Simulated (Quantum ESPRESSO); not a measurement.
## Electronic-structure run of KTaO₃ (part 1 of 2)

KTaO₃ (Pm-3m, 5 atoms in the cell), computed with Kohn-Sham DFT of a periodic cell, PBE, SSSP 1.3 efficiency PBE, no spin polarisation (Quantum ESPRESSO 7.5).

The structure derives from an entry of the Crystallography Open Database.

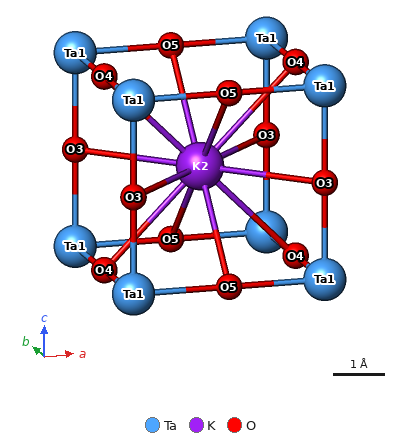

Figure 1. The structure as given in the input (ball-and-stick view of the cell of the calculation, seen slightly off an axis; atoms are numbered from 1 in the order of the input). An atom can appear more than once, as a periodic image.

## Input file
```
&CONTROL
  calculation = 'scf'
  prefix = 'pwscf'
  outdir = './tmp'
  pseudo_dir = './pseudo'
  tprnfor = .true.
  tstress = .true.
  disk_io = 'low'
/
&SYSTEM
  ibrav = 0
  nat = 5
  ntyp = 3
  ecutwfc = 60
  ecutrho = 480
  nbnd = 28
  occupations = 'smearing'
  smearing = 'fd'
  degauss = 0.00367493
/
&ELECTRONS
  conv_thr = 1d-09
  electron_maxstep = 120
  mixing_beta = 0.5
/
ATOMIC_SPECIES
Ta   180.9479 Ta_pbe_v1.uspp.F.UPF
K     39.0983 K.pbe-spn-kjpaw_psl.1.0.0.UPF
O     15.9990 O.pbe-n-kjpaw_psl.0.1.UPF
CELL_PARAMETERS angstrom
   3.9883000000    0.0000000000    0.0000000000
   0.0000000000    3.9883000000    0.0000000000
   0.0000000000    0.0000000000    3.9883000000
ATOMIC_POSITIONS crystal
Ta     0.0000000000    0.0000000000    0.0000000000
K      0.5000000000    0.5000000000    0.5000000000
O      0.0000000000    0.0000000000    0.5000000000
O      0.0000000000    0.5000000000    0.0000000000
O      0.5000000000    0.0000000000    0.0000000000
K_POINTS automatic
7 7 7 0 0 0
```

## File bands.in
```
&CONTROL
  calculation = 'bands'
  prefix = 'pwscf'
  outdir = './tmp'
  pseudo_dir = './pseudo'
  disk_io = 'low'
  verbosity = 'high'
/
&SYSTEM
  ibrav = 0
  nat = 5
  ntyp = 3
  ecutwfc = 60
  ecutrho = 480
  nbnd = 28
  occupations = 'smearing'
  smearing = 'fd'
  degauss = 0.00367493
/
&ELECTRONS
  conv_thr = 1d-08
  electron_maxstep = 120
  mixing_beta = 0.5
  diago_full_acc = .true.
  startingwfc = 'random'
/
ATOMIC_SPECIES
Ta   180.9479 Ta_pbe_v1.uspp.F.UPF
K     39.0983 K.pbe-spn-kjpaw_psl.1.0.0.UPF
O     15.9990 O.pbe-n-kjpaw_psl.0.1.UPF
CELL_PARAMETERS angstrom
   3.9883000000    0.0000000000    0.0000000000
   0.0000000000    3.9883000000    0.0000000000
   0.0000000000    0.0000000000    3.9883000000
ATOMIC_POSITIONS crystal
Ta     0.0000000000    0.0000000000    0.0000000000
K      0.5000000000    0.5000000000    0.5000000000
O      0.0000000000    0.0000000000    0.5000000000
O      0.0000000000    0.5000000000    0.0000000000
O      0.5000000000    0.0000000000    0.0000000000
K_POINTS crystal
60
 0.0000000000  0.0000000000  0.0000000000 1
 0.0000000000  0.0714285714  0.0000000000 1
 0.0000000000  0.1428571429  0.0000000000 1
 0.0000000000  0.2142857143  0.0000000000 1
 0.0000000000  0.2857142857  0.0000000000 1
 0.0000000000  0.3571428571  0.0000000000 1
 0.0000000000  0.4285714286  0.0000000000 1
 0.0000000000  0.5000000000  0.0000000000 1
 0.0714285714  0.5000000000  0.0000000000 1
 0.1428571429  0.5000000000  0.0000000000 1
 0.2142857143  0.5000000000  0.0000000000 1
 0.2857142857  0.5000000000  0.0000000000 1
 0.3571428571  0.5000000000  0.0000000000 1
 0.4285714286  0.5000000000  0.0000000000 1
 0.5000000000  0.5000000000  0.0000000000 1
 0.4545454545  0.4545454545  0.0000000000 1
 0.4090909091  0.4090909091  0.0000000000 1
 0.3636363636  0.3636363636  0.0000000000 1
 0.3181818182  0.3181818182  0.0000000000 1
 0.2727272727  0.2727272727  0.0000000000 1
 0.2272727273  0.2272727273  0.0000000000 1
 0.1818181818  0.1818181818  0.0000000000 1
 0.1363636364  0.1363636364  0.0000000000 1
 0.0909090909  0.0909090909  0.0000000000 1
 0.0454545455  0.0454545455  0.0000000000 1
 0.0000000000  0.0000000000  0.0000000000 1
 0.0357142857  0.0357142857  0.0357142857 1
 0.0714285714  0.0714285714  0.0714285714 1
 0.1071428571  0.1071428571  0.1071428571 1
 0.1428571429  0.1428571429  0.1428571429 1
 0.1785714286  0.1785714286  0.1785714286 1
 0.2142857143  0.2142857143  0.2142857143 1
 0.2500000000  0.2500000000  0.2500000000 1
 0.2857142857  0.2857142857  0.2857142857 1
 0.3214285714  0.3214285714  0.3214285714 1
 0.3571428571  0.3571428571  0.3571428571 1
 0.3928571429  0.3928571429  0.3928571429 1
 0.4285714286  0.4285714286  0.4285714286 1
 0.4642857143  0.4642857143  0.4642857143 1
 0.5000000000  0.5000000000  0.5000000000 1
 0.4545454545  0.5000000000  0.4545454545 1
 0.4090909091  0.5000000000  0.4090909091 1
 0.3636363636  0.5000000000  0.3636363636 1
 0.3181818182  0.5000000000  0.3181818182 1
 0.2727272727  0.5000000000  0.2727272727 1
 0.2272727273  0.5000000000  0.2272727273 1
 0.1818181818  0.5000000000  0.1818181818 1
 0.1363636364  0.5000000000  0.1363636364 1
 0.0909090909  0.5000000000  0.0909090909 1
 0.0454545455  0.5000000000  0.0454545455 1
 0.0000000000  0.5000000000  0.0000000000 1
 0.5000000000  0.5000000000  0.0000000000 1
 0.5000000000  0.5000000000  0.0625000000 1
 0.5000000000  0.5000000000  0.1250000000 1
 0.5000000000  0.5000000000  0.1875000000 1
 0.5000000000  0.5000000000  0.2500000000 1
 0.5000000000  0.5000000000  0.3125000000 1
 0.5000000000  0.5000000000  0.3750000000 1
 0.5000000000  0.5000000000  0.4375000000 1
 0.5000000000  0.5000000000  0.5000000000 1
```

Run as:
```bash
OMP_NUM_THREADS=1 mpirun -n 2 pw.x -nk 2 -in pw.in > pw.out
OMP_NUM_THREADS=1 mpirun -n 2 pw.x -nk 2 -in bands.in > bands.out
```

## Output
```
This program is part of the open-source Quantum ESPRESSO suite
     for quantum simulation of materials; please cite
         "P. Giannozzi et al., J. Phys.:Condens. Matter 21 395502 (2009);
         "P. Giannozzi et al., J. Phys.:Condens. Matter 29 465901 (2017);
         "P. Giannozzi et al., J. Chem. Phys. 152 154105 (2020);
          URL
     in publications or presentations arising from this work. More details at

     file K.pbe-spn-kjpaw_psl.1.0.0.UPF: wavefunction(s)  3S renormalized
     file O.pbe-n-kjpaw_psl.0.1.UPF: wavefunction(s)  2P renormalized
     Message from routine setup:
     using ibrav=0 with symmetry is DISCOURAGED, use correct ibrav instead

     K-points division:     npool     =       2
     Subspace diagonalization in iterative solution of the eigenvalue problem:
     a serial algorithm will be used

     G-vector sticks info
     --------------------
     sticks:   dense  smooth     PW     G-vecs:    dense   smooth      PW
     Sum        2177    1085    317                76117    26961    4169

     Using Slab Decomposition

     bravais-lattice index     =            0
     lattice parameter (alat)  =       7.5368  a.u.
     unit-cell volume          =     428.1146 (a.u.)^3
     number of atoms/cell      =            5
     number of atomic types    =            3
     number of electrons       =        40.00
     number of Kohn-Sham states=           28
     kinetic-energy cutoff     =      60.0000  Ry
     charge density cutoff     =     480.0000  Ry
     scf convergence threshold =      1.0E-09
     mixing beta               =       0.5000
     number of iterations used =            8  plain     mixing
     Exchange-correlation= SLA  PW   PBX  PBC
                           (   1   4   3   4   0   0   0)

     celldm(1)=   7.536795  celldm(2)=   0.000000  celldm(3)=   0.000000
     celldm(4)=   0.000000  celldm(5)=   0.000000  celldm(6)=   0.000000

     crystal axes: (cart. coord. in units of alat)
               a(1) = (   1.000000   0.000000   0.000000 )
               a(2) = (   0.000000   1.000000   0.000000 )
               a(3) = (   0.000000   0.000000   1.000000 )

     reciprocal axes: (cart. coord. in units 2 pi/alat)
               b(1) = (  1.000000  0.000000  0.000000 )
               b(2) = (  0.000000  1.000000  0.000000 )
               b(3) = (  0.000000  0.000000  1.000000 )

     PseudoPot. # 1 for Ta read from file:
     Ta_pbe_v1.uspp.F.UPF
     Pseudo is Ultrasoft + core correction, Zval = 13.0
     Generated by new atomic code, or converted to UPF format
     Using radial grid of  921 points,  7 beta functions with:
                l(1) =   0
                l(2) =   0
                l(3) =   1
                l(4) =   1
                l(5) =   2
                l(6) =   2
                l(7) =   3
     Q(r) pseudized with  6 coefficients,  rinner =    1.300   1.300   1.300
                                                       1.300   1.300   1.300
                                                       1.300

     PseudoPot. # 2 for K  read from file:
     K.pbe-spn-kjpaw_psl.1.0.0.UPF
     Pseudo is Projector augmented-wave + core cor, Zval =  9.0
     Generated using "atomic" code by A. Dal Corso  v.5.1
     Shape of augmentation charge: PSQ
     Using radial grid of 1165 points,  6 beta functions with:
                l(1) =   0
                l(2) =   0
                l(3) =   1
                l(4) =   1
                l(5) =   2
                l(6) =   2
     Q(r) pseudized with 0 coefficients

     PseudoPot. # 3 for O  read from file:
     O.pbe-n-kjpaw_psl.0.1.UPF
     Pseudo is Projector augmented-wave + core cor, Zval =  6.0
     Generated using "atomic" code by A. Dal Corso  v.5.0.99 svn rev. 10869
     Shape of augmentation charge: BESSEL
     Using radial grid of 1095 points,  4 beta functions with:
                l(1) =   0
                l(2) =   0
                l(3) =   1
                l(4) =   1
     Q(r) pseudized with 0 coefficients

     atomic species   valence    mass     pseudopotential
     Ta               13.00   180.94790     Ta( 1.00)
     K                 9.00    39.09830     K ( 1.00)
     O                 6.00    15.99900     O ( 1.00)

     48 Sym. Ops., with inversion, found

   Cartesian axes

     site n.     atom                  positions (alat units)
         1        Ta     tau(   1) = (   0.0000000   0.0000000   0.0000000  )
         2        K      tau(   2) = (   0.5000000   0.5000000   0.5000000  )
         3        O      tau(   3) = (   0.0000000   0.0000000   0.5000000  )
         4        O      tau(   4) = (   0.0000000   0.5000000   0.0000000  )
         5        O      tau(   5) = (   0.5000000   0.0000000   0.0000000  )

     number of k points=    20  Fermi-Dirac smearing, width (Ry)=  0.0037
                       cart. coord. in units 2pi/alat
        k(    1) = (   0.0000000   0.0000000   0.0000000), wk =   0.0058309
        k(    2) = (   0.0000000   0.0000000   0.1428571), wk =   0.0349854
        k(    3) = (   0.0000000   0.0000000   0.2857143), wk =   0.0349854
        k(    4) = (   0.0000000   0.0000000   0.4285714), wk =   0.0349854
        k(    5) = (   0.0000000   0.1428571   0.1428571), wk =   0.0699708
        k(    6) = (   0.0000000   0.1428571   0.2857143), wk =   0.1399417
        k(    7) = (   0.0000000   0.1428571   0.4285714), wk =   0.1399417
        k(    8) = (   0.0000000   0.2857143   0.2857143), wk =   0.0699708
        k(    9) = (   0.0000000   0.2857143   0.4285714), wk =   0.1399417
        k(   10) = (   0.0000000   0.4285714   0.4285714), wk =   0.0699708
        k(   11) = (   0.1428571   0.1428571   0.1428571), wk =   0.0466472
        k(   12) = (   0.1428571   0.1428571   0.2857143), wk =   0.1399417
        k(   13) = (   0.1428571   0.1428571   0.4285714), wk =   0.1399417
        k(   14) = (   0.1428571   0.2857143   0.2857143), wk =   0.1399417
        k(   15) = (   0.1428571   0.2857143   0.4285714), wk =   0.2798834
        k(   16) = (   0.1428571   0.4285714   0.4285714), wk =   0.1399417
        k(   17) = (   0.2857143   0.2857143   0.2857143), wk =   0.0466472
        k(   18) = (   0.2857143   0.2857143   0.4285714), wk =   0.1399417
        k(   19) = (   0.2857143   0.4285714   0.4285714), wk =   0.1399417
        k(   20) = (   0.4285714   0.4285714   0.4285714), wk =   0.0466472

     Dense  grid:    76117 G-vectors     FFT dimensions: (  54,  54,  54)

     Smooth grid:    26961 G-vectors     FFT dimensions: (  40,  40,  40)

     Initial potential from superposition of free atoms

     starting charge      39.9801, renormalised to      40.0000

     negative rho (up, down):  9.266E-02 0.000E+00
     Starting wfcs are   33 randomized atomic wfcs
     Checking if some PAW data can be deallocated...

     Self-consistent Calculation

     iteration #  1     ecut=    60.00 Ry     beta= 0.50
     Davidson diagonalization with overlap
     ethr =  1.00E-02,  avg # of iterations =  5.5

     negative rho (up, down):  9.526E-02 0.000E+00

     total energy              =    -379.79064948 Ry
     estimated scf accuracy    <       1.67036654 Ry

     iteration #  2     ecut=    60.00 Ry     beta= 0.50
     Davidson diagonalization with overlap
     ethr =  4.18E-03,  avg # of iterations =  2.1

     negative rho (up, down):  9.651E-02 0.000E+00

     total energy              =    -380.18949124 Ry
     estimated scf accuracy    <       1.12947853 Ry

     iteration #  3     ecut=    60.00 Ry     beta= 0.50
     Davidson diagonalization with overlap
     ethr =  2.82E-03,  avg # of iterations =  1.9

     negative rho (up, down):  9.717E-02 0.000E+00

     total energy              =    -380.43698314 Ry
     estimated scf accuracy    <       0.03429815 Ry

     iteration #  4     ecut=    60.00 Ry     beta= 0.50
     Davidson diagonalization with overlap
     ethr =  8.57E-05,  avg # of iterations =  6.8

     negative rho (up, down):  9.883E-02 0.000E+00

     total energy              =    -380.43824056 Ry
     estimated scf accuracy    <       0.00749163 Ry

     iteration #  5     ecut=    60.00 Ry     beta= 0.50
     Davidson diagonalization with overlap
     ethr =  1.87E-05,  avg # of iterations =  4.0

     negative rho (up, down):  9.886E-02 0.000E+00

     total energy              =    -380.43976154 Ry
     estimated scf accuracy    <       0.00179792 Ry

     iteration #  6     ecut=    60.00 Ry     beta= 0.50
     Davidson diagonalization with overlap
     ethr =  4.49E-06,  avg # of iterations =  2.5

     negative rho (up, down):  9.894E-02 0.000E+00

     total energy              =    -380.43965667 Ry
     estimated scf accuracy    <       0.00033350 Ry

     iteration #  7     ecut=    60.00 Ry     beta= 0.50
     Davidson diagonalization with overlap
     ethr =  8.34E-07,  avg # of iterations =  2.9
```

The PBE band structure behind this (5 atoms in its input) took 1.8 min on 2 MPI ranks of Intel Xeon Platinum 8259CL (Skylake/Cascade Lake). The host was shared with other jobs.
